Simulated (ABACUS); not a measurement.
# A series of single points on Ba

System: Ba (1 atom in the cell).
Method: Kohn-Sham DFT of a periodic cell, PBE, PseudoDojo NC SR 0.4.1 PBE standard, no spin polarisation (ABACUS 3.10.1).

The 7 runs differ only in the geometry, by an even scaling of the cell at fixed fractional positions. The structure derives from a Materials Project entry.

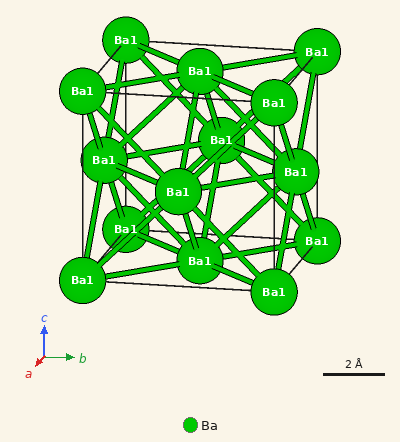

Figure 1. The structure of run 4 (ball-and-stick view of the cell 4 times as large as that of the calculation, set on its symmetry axes, seen slightly off an axis; atoms are numbered from 1 in the order of the input).

### The input of run 4
```
INPUT_PARAMETERS
suffix              Ba
calculation         scf
basis_type          lcao
pseudo_dir          ./
orbital_dir         ./
symmetry            1
dft_functional      pbe
ecutwfc             100
pseudo_rcut         10
nspin               1
nbands              9
ks_solver           genelpa
smearing_method     fd
smearing_sigma      0.00367493
scf_thr             1e-07
scf_nmax            100
mixing_type         broyden
mixing_beta         0.7
cal_force           1
cal_stress          1
out_mul             1
```

### File STRU of run 4
```
ATOMIC_SPECIES
Ba 137.3270 Ba.upf

NUMERICAL_ORBITAL
Ba_confined-atom_9au_3s2p2d.orb

LATTICE_CONSTANT
1.8897261246

LATTICE_VECTORS
0.0000000000 3.2326650028 3.2326650028
3.2326650028 0.0000000000 3.2326650028
3.2326650028 3.2326650028 0.0000000000

ATOMIC_POSITIONS
Direct

Ba
0.0
1
0.0000000000 0.0000000000 0.0000000000 1 1 1
```

### File KPT of run 4
```
K_POINTS
0
Gamma
7 7 7 0 0 0
```

Command:
```bash
OMP_NUM_THREADS=1 mpirun -np 4 abacus > log
```

Lattice vectors (Å) and fractional positions of run 4:
```
   0.000000    3.232665    3.232665
   3.232665    0.000000    3.232665
   3.232665    3.232665    0.000000
Ba  0.000000  0.000000  0.000000
```

Run 3 differs from it as follows:
```diff
-0.0000000000 3.2326650028 3.2326650028
-3.2326650028 0.0000000000 3.2326650028
-3.2326650028 3.2326650028 0.0000000000
+0.0000000000 3.2109686108 3.2109686108
+3.2109686108 0.0000000000 3.2109686108
+3.2109686108 3.2109686108 0.0000000000
```

### Results, with one run withheld

```tsv
run	volume per atom (Å³)	free energy per atom, from the lowest run given (meV)	pressure (GPa)
1	63.510	0.83	0.22
2	64.861	0.00	−0.02
3	66.212	?	?
4	67.563	4.06	−0.45
5	68.915	8.70	−0.64
6	70.266	14.87	−0.82
7	71.617	22.44	−0.98
```

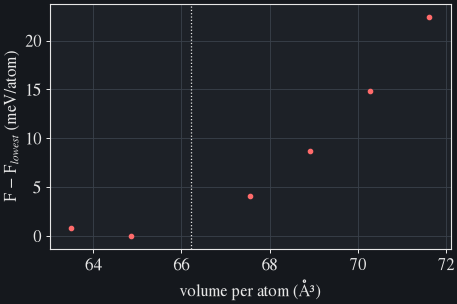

Figure 2. Free energy per atom of the runs given; the dotted line marks run 3.

Estimate the energy of run 3 from the others.

A cubic polynomial in V^(−2/3) (the Birch–Murnaghan form), fitted to the 6 runs given, misses them by at most 0.01 meV per atom. With x = V^(−2/3) − 0.06021 Å⁻², it reads F = 4.4243 − 4942.3 x + 1.3956e+06 x² − 1.1299e+07 x³ (meV per atom). At run 3 it gives 1.12 meV per atom, and the run itself gives 1.12. The slope of the fit gives a pressure −dF/dV of −0.24 GPa there, and the run prints −0.24 GPa. The fit has its minimum at 64.744 Å³ per atom, where V d²F/dV² gives 11.3 GPa: the bulk modulus at this level, since symmetry fixes the shape and the positions.

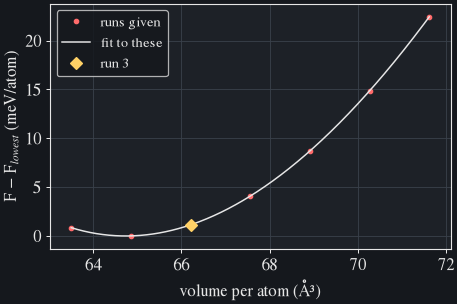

Figure 3. The fit and the withheld run.

### Some lines of the output (run 3)
```
[...]
                          Volume (Bohr^3) = 446.822
                             Volume (A^3) = 66.2121
 E_Fermi        0.4086464568         5.5599202806
 E_Fermi        0.4095625439         5.5723842848
 E_Fermi        0.4101535903         5.5804258831
 E_Fermi        0.4101913850         5.5809401067
 E_Fermi        0.4101832928         5.5808300070
 E_Fermi        0.4101834141         5.5808316563
 E_KS(sigma->0) -56.1748043348       -764.2974229877
 E_Fermi        0.4101832961         5.5808300512
 final etot is -764.30326782 eV
 EFERMI = 5.5808300512 eV
 TOTAL-PRESSURE: -2.439391 KBAR
 !FINAL_ETOT_IS -764.3032678150210586 eV
```

Notes: Points of doubt noted for this run: home made orbitals.

Wall times: PBE equation of state (6 runs), 2.6 to 2.9 s each; PBE single point, 2.9 s. They ran on 4 MPI ranks of Intel Xeon Platinum 8581C (Emerald Rapids). Each time covers all that its run computed. The hosts were shared with other jobs.
